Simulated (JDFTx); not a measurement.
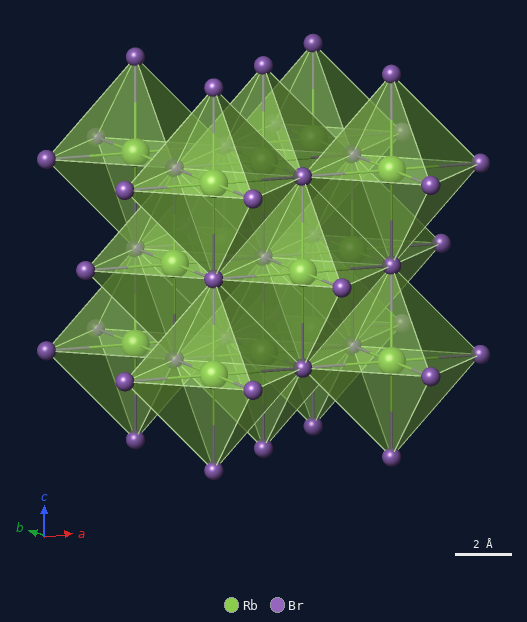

Fig. 1: The input geometry (polyhedral view of the cell 4 times as large as that of the calculation, set on its symmetry axes, seen slightly off an axis; polyhedra are completed across the faces of the cell). An atom can appear more than once, as a periodic image.

# Single-point calculation at one volume of an equation of state of RbBr

RbBr (Fm-3m, 2 atoms in the cell), computed with Kohn-Sham DFT of a periodic cell, LDA, PseudoDojo-SR-LDA-0.4.1-standard, no spin polarisation (JDFTx 1.7.0 (patched build)).

The structure derives from an entry of the Crystallography Open Database. It belongs to a series of runs on one base structure; here: volume scaled by 1.04.

**The program's output**
```
*************** JDFTx 1.7.0 (patched build) ***************

Input parsed successfully to the following command list (including defaults):
[... the input with its defaults ...]

---------- Setting up symmetries ----------

Found 48 point-group symmetries of the bravais lattice
Found 48 space-group symmetries with basis
Applied RMS atom displacement 0 bohrs to make symmetries exact.

---------- Initializing the Grid ----------
R =
[            0      6.56131      6.56131  ]
[      6.56131            0      6.56131  ]
[      6.56131      6.56131            0  ]
unit cell volume = 564.94
G =
[  -0.478805   0.478805   0.478805  ]
[   0.478805  -0.478805   0.478805  ]
[   0.478805   0.478805  -0.478805  ]
Minimum fftbox size, Smin = [  56  56  56  ]
Chosen fftbox size, S = [  56  56  56  ]

---------- Initializing tighter grid for wavefunction operations ----------
R =
[            0      6.56131      6.56131  ]
[      6.56131            0      6.56131  ]
[      6.56131      6.56131            0  ]
unit cell volume = 564.94
G =
[  -0.478805   0.478805   0.478805  ]
[   0.478805  -0.478805   0.478805  ]
[   0.478805   0.478805  -0.478805  ]
Minimum fftbox size, Smin = [  40  40  40  ]
Chosen fftbox size, S = [  40  40  40  ]

---------- Exchange Correlation functional ----------
Initalized Slater LDA exchange.
Initalized Perdew-Wang LDA correlation.

---------- Setting up pseudopotentials ----------
Width of ionic core gaussian charges (only for fluid interactions / plotting) set to 0

Reading pseudopotential file 'pseudo/Rb.upf':
  'Rb' pseudopotential, 'SLA  PW   NOGX NOGC' functional
  Generated using ONCVPSP code by D. R. Hamann
  9 valence electrons, 3 orbitals, 6 projectors, 1001 radial grid points, with lMax = 2
    4S    l: 0   occupation:  2.0   eigenvalue: -1.174891
    4P    l: 1   occupation:  6.0   eigenvalue: -0.589196
    5S    l: 0   occupation:  1.0   eigenvalue: -0.086836
  WARNING: large normalization error in atomic orbital 2s (integral: 0.980017).
  Core radius for overlap checks: 1.88 bohrs.

Reading pseudopotential file 'pseudo/Br.upf':
  'Br' pseudopotential, 'SLA  PW   NOGX NOGC' functional
  Generated using ONCVPSP code by D. R. Hamann
  7 valence electrons, 2 orbitals, 6 projectors, 1001 radial grid points, with lMax = 2
    4S    l: 0   occupation:  2.0   eigenvalue: -0.746748
    4P    l: 1   occupation:  5.0   eigenvalue: -0.294086
  Core radius for overlap checks: 1.88 bohrs.

Initialized 2 species with 2 total atoms.

Folded 1 k-points by 7x7x7 to 343 k-points.

---------- Setting up k-points, bands, fillings ----------
Reduced to 20 k-points under symmetry.
Computing the number of bands and number of electrons
Calculating initial fillings.
nElectrons:  16.000000   nBands: 14   nStates: 20

----- Setting up reduced wavefunction bases (one per k-point) -----
average nbasis = 2785.216 , ideal nbasis = 2784.391

---------- Setting up ewald sum ----------
Optimum gaussian width for ewald sums = 2.980035 bohr.
Real space sum over 1331 unit cells with max indices [  5  5  5  ]
Reciprocal space sum over 2197 terms with max indices [  6  6  6  ]

---------- Allocating electronic variables ----------
Initializing wave functions:  linear combination of atomic orbitals
Note: number of bands (14) exceeds available atomic orbitals (9)
Rb pseudo-atom occupations:   s ( 2 1 )  p ( 6 )
Br pseudo-atom occupations:   s ( 2 )  p ( 5 )
	FillingsUpdate:  mu: +0.146665010  nElectrons: 16.000000
LCAOMinimize: Iter:   0  F: -38.1217952255770740  |grad|_K:  2.706e-03  alpha:  1.000e+00
	FillingsUpdate:  mu: +0.137448223  nElectrons: 16.000000
LCAOMinimize: Iter:   1  F: -38.1330671313683496  |grad|_K:  2.964e-05  alpha:  6.939e-01  linmin:  2.942e-01  cgtest: -6.758e-01
	FillingsUpdate:  mu: +0.137422892  nElectrons: 16.000000
LCAOMinimize: Iter:   2  F: -38.1330677079264433  |grad|_K:  2.477e-05  alpha:  7.446e-01  linmin:  1.103e-04  cgtest:  7.951e-01
	FillingsUpdate:  mu: +0.137465611  nElectrons: 16.000000
LCAOMinimize: Iter:   3  F: -38.1330685012023523  |grad|_K:  8.356e-07  alpha:  6.599e-01  linmin: -3.408e-03  cgtest: -9.972e-03
LCAOMinimize: Converged (|Delta F|<1.000000e-06 for 2 iters).

-------- Electronic minimization -----------
Will mix electronic density at each iteration.
	FillingsUpdate:  mu: +0.137465611  nElectrons: 16.000000
	FillingsUpdate:  mu: +0.100000000  nElectrons: 16.000000
SCF: Cycle:  0   F: -38.147234553153247   dF: -1.417e-02   |Residual|: 8.213e-02   |deigs|: 1.579e-01
	FillingsUpdate:  mu: +0.100000000  nElectrons: 16.000000
SCF: Cycle:  1   F: -38.161076118637837   dF: -1.384e-02   |Residual|: 2.298e-02   |deigs|: 1.832e-02
	FillingsUpdate:  mu: +0.100000000  nElectrons: 16.000000
SCF: Cycle:  2   F: -38.162606433963632   dF: -1.530e-03   |Residual|: 5.542e-03   |deigs|: 5.931e-03
	FillingsUpdate:  mu: +0.100000000  nElectrons: 16.000000
SCF: Cycle:  3   F: -38.162624442237927   dF: -1.801e-05   |Residual|: 8.725e-04   |deigs|: 1.072e-03
	FillingsUpdate:  mu: +0.100000000  nElectrons: 16.000000
SCF: Cycle:  4   F: -38.162625839241187   dF: -1.397e-06   |Residual|: 4.405e-04   |deigs|: 2.384e-04
	FillingsUpdate:  mu: +0.100000000  nElectrons: 16.000000
SCF: Cycle:  5   F: -38.162626201750044   dF: -3.625e-07   |Residual|: 6.293e-05   |deigs|: 1.849e-04
	FillingsUpdate:  mu: +0.100000000  nElectrons: 16.000000
SCF: Cycle:  6   F: -38.162626301824190   dF: -1.001e-07   |Residual|: 2.108e-05   |deigs|: 1.338e-04
	FillingsUpdate:  mu: +0.100000000  nElectrons: 16.000000
SCF: Cycle:  7   F: -38.162626339592165   dF: -3.777e-08   |Residual|: 9.081e-06   |deigs|: 1.656e-04
	FillingsUpdate:  mu: +0.100000000  nElectrons: 16.000000
SCF: Cycle:  8   F: -38.162626350003222   dF: -1.041e-08   |Residual|: 5.167e-06   |deigs|: 9.714e-05
	FillingsUpdate:  mu: +0.100000000  nElectrons: 16.000000
SCF: Cycle:  9   F: -38.162626354813661   dF: -4.810e-09   |Residual|: 1.273e-06   |deigs|: 2.174e-04
	FillingsUpdate:  mu: +0.100000000  nElectrons: 16.000000
SCF: Cycle: 10   F: -38.162626355918398   dF: -1.105e-09   |Residual|: 7.901e-07   |deigs|: 1.385e-04
	FillingsUpdate:  mu: +0.100000000  nElectrons: 16.000000
SCF: Cycle: 11   F: -38.162626356556387   dF: -6.380e-10   |Residual|: 2.464e-07   |deigs|: 9.659e-05
	FillingsUpdate:  mu: +0.100000000  nElectrons: 16.000000
SCF: Cycle: 12   F: -38.162626356677549   dF: -1.212e-10   |Residual|: 7.209e-08   |deigs|: 7.417e-05
SCF: Converged (|Delta E|<1.000000e-09 for 2 iters).

Setting wave functions to eigenvectors of Hamiltonian

# Stress tensor in Cartesian coordinates [Eh/a0^3]:
[  5.70473e-05            0            0  ]
[            0  5.70473e-05            0  ]
[            0            0  5.70473e-05  ]

# Ionic positions in lattice coordinates:
ion Rb   0.000000000000000   0.000000000000000   0.000000000000000 1
ion Br   0.500000000000000   0.500000000000000   0.500000000000000 1

# Forces in Cartesian coordinates:
force Rb   0.000000000000000   0.000000000000000   0.000000000000000 1
force Br  -0.000000000000000   0.000000000000000   0.000000000000000 1

# Energy components:
   Eewald =      -27.9417557428179961
       EH =        7.5510862997394552
     Eloc =      -23.1750015615764866
      Enl =        1.1019011916370092
      Exc =      -12.2132021013940442
 Exc_core =        4.8555589093735882
       KE =       11.6587866483609286
-------------------------------------
     Etot =      -38.1626263566775492
       TS =        0.0000000000000000
-------------------------------------
        F =      -38.1626263566775492

IonicMinimize: Iter:   0  F: -38.162626356677549  |grad|_K:       -nan
IonicMinimize: None of the convergence criteria satisfied after 0 iterations.

#--- Lowdin population analysis ---
# oxidation-state Rb +0.723
# oxidation-state Br -0.665

Dumping 'run.eigStats' ...
	eMin: -0.871668 at state 0 ( [ +0.000000 +0.000000 +0.000000 ] spin 0 )
	HOMO: +0.026302 at state 0 ( [ +0.000000 +0.000000 +0.000000 ] spin 0 )
	mu  : +0.100000
	LUMO: +0.168113 at state 0 ( [ +0.000000 +0.000000 +0.000000 ] spin 0 )
	eMax: +0.419945 at state 13 ( [ +0.000000 +0.285714 -0.285714 ] spin 0 )
	HOMO-LUMO gap: +0.141811
	Optical gap  : +0.141811 at state 0 ( [ +0.000000 +0.000000 +0.000000 ] spin 0 )
Done!
```

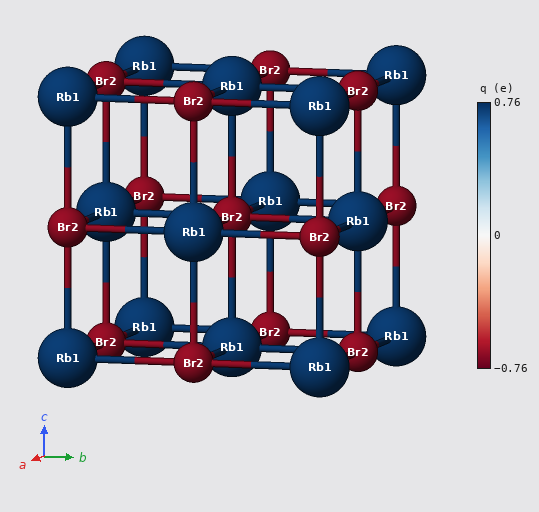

Fig. 2: Löwdin charges, as the colour of each atom (ball-and-stick view of the cell 4 times as large as that of the calculation, set on its symmetry axes, seen slightly off an axis; atoms are numbered from 1 in the order of the input). By element: Rb +0.72 and Br −0.67 e.

The run was set up as follows.

**Input**
```
lattice \
    0.0000000000     3.4720972769     3.4720972769 \
    3.4720972769     0.0000000000     3.4720972769 \
    3.4720972769     3.4720972769     0.0000000000
latt-scale 1.889726124626 1.889726124626 1.889726124626
coords-type Lattice
ion Rb     0.0000000000     0.0000000000     0.0000000000 1
ion Br     0.5000000000     0.5000000000     0.5000000000 1

ion-species pseudo/Rb.upf
ion-species pseudo/Br.upf
elec-cutoff 22 176
elec-ex-corr lda-PW
kpoint-folding 7 7 7
elec-smearing Fermi 0.0018374661
elec-n-bands 14
electronic-SCF nIterations 100 energyDiffThreshold 1e-09
electronic-minimize nIterations 30 energyDiffThreshold 1e-7
forces-output-coords Cartesian

dump-name run.$VAR
dump End Ecomponents EigStats BandEigs Kpoints Forces Stress
```

Command:
```bash
jdftx -c 1 -i RbBr.in -o RbBr.out
```

**Summary**

```json
{"quantity": "outcome", "value": "converged"}
{"quantity": "space group (tolerance 0.01 Å)", "value": "Fm-3m (225)"}
{"quantity": "electrons treated", "value": "16"}
{"quantity": "free energy", "value": "−1038.4580 eV"}
{"quantity": "gap on the k-point mesh", "value": "3.86 eV"}
{"quantity": "pressure", "value": "−1.68 GPa"}
{"quantity": "largest force (length of the vector)", "value": "under 0.001 eV/Å"}
{"quantity": "hardware", "value": "1 thread of AMD EPYC (Zen 3), 192 GiB of memory available, shared host"}
{"quantity": "wall time", "value": "49 s"}
{"quantity": "peak memory", "value": "0.1 GiB"}
```

Notes on the run: WARNING: large normalization error in atomic orbital 2s (integral: 0.980017).
